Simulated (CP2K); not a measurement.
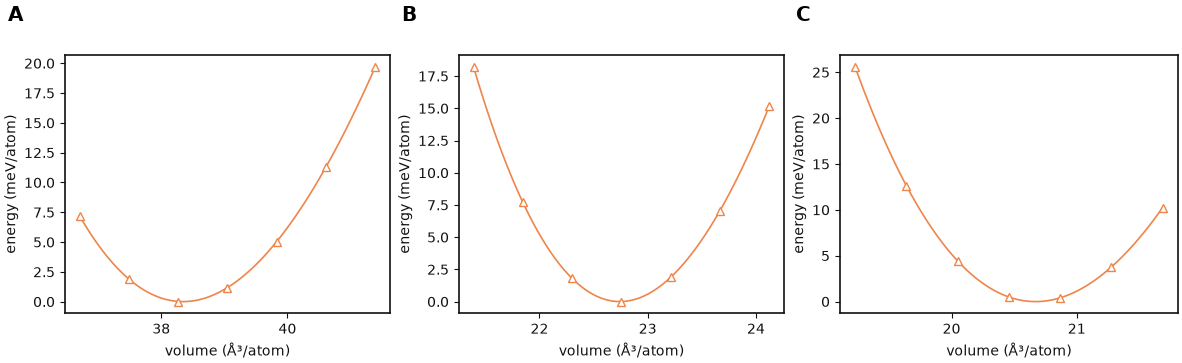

Each panel shows the energy against volume for one of these solids: Ge, P6_3mc (No. 186); P, Cmce (No. 64); ZnSe, F-43m (No. 216).

How it was computed, with CP2K 2026.2: DFT in Gaussian orbitals with a plane-wave density, no spin polarisation; energies at scaled volumes of the given cell, shape and fractions fixed, counted from the fit's minimum, third-order Birch-Murnaghan fit. Level: PBEsol.

> Which panel belongs to which solid?

A is Ge (energy from 0.01 meV/atom to 19.69 meV/atom, V0 38.34 Å³/atom, B0 30.2 GPa); B is ZnSe (energy from 0.00 meV/atom to 18.21 meV/atom, V0 22.74 Å³/atom, B0 64.8 GPa); C is P (energy from 0.41 meV/atom to 25.57 meV/atom, V0 20.67 Å³/atom, B0 71.8 GPa).

For Ge, limits of the calculation: the atomic fractions, and in a volume scan the shape, are frozen while scaling, which makes layered, chain and framework solids too stiff.

For P, limits of the calculation: the atomic fractions, and in a volume scan the shape, are frozen while scaling, which makes layered, chain and framework solids too stiff.

Run times: 3 timed runs behind this (PBEsol equation of state; inputs of 2 to 4 atoms) took 51 s to 9 min of wall time each, on 1 to 3 threads of various Intel Xeon processors. The hosts were shared with other jobs, which can slow a run.
